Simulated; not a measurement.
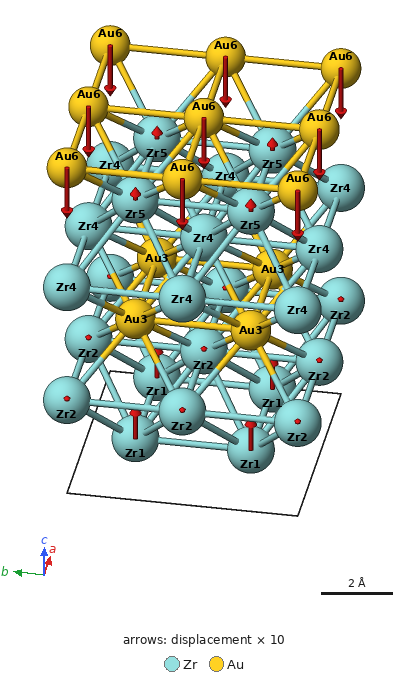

This is a relaxation of a slab of composition Zr2Au (cut from the I4/mmm phase). The starting structure is drawn; red arrows show the displacements, 10 times their true length.

A ball-and-stick model of the 2 × 2 repeat of the cell, outlined in the plane, without the vacuum, seen from a free direction.

The slab is the (0 0 1) face of Zr2Au.

Level of theory: DFT PBE, scalar-relativistic, plane waves, PAW. Settings: plane-wave cutoff 420 eV; k-point mesh 10 × 10 × 1; occupations gaussian; smearing width 0.1 eV; no spin polarisation; dipole correction; atoms relaxed in a fixed cell; force threshold 0.02 eV/Å; at most 60 steps.

Q: What happened in the run?

A: The energy falls by 0.112 eV per cell of the calculation in 3 accepted moves (4 points after the start). Largest force component: 0.83 eV/Å at the start, 0.013 eV/Å at the end. 1 step only repeated the SCF at the same geometry. The atom that moves furthest relative to the layer's centre is Au6 (0.17 Å along the normal (−c)). Largest moves by element: Au 0.17 Å, Zr 0.11 Å. The cell stays as it was. Near-neighbour distances that change, for instance: Zr5–Au6 2.998 → 2.870 Å, Zr1–Zr2 3.140 → 3.076 Å, Zr4–Zr5 3.140 → 3.161 Å, Zr2–Au3 2.998 → 2.981 Å. Cost: 86 s on 2 threads of Arm Neoverse V1, on a shared host, peak memory 0.63 GiB.
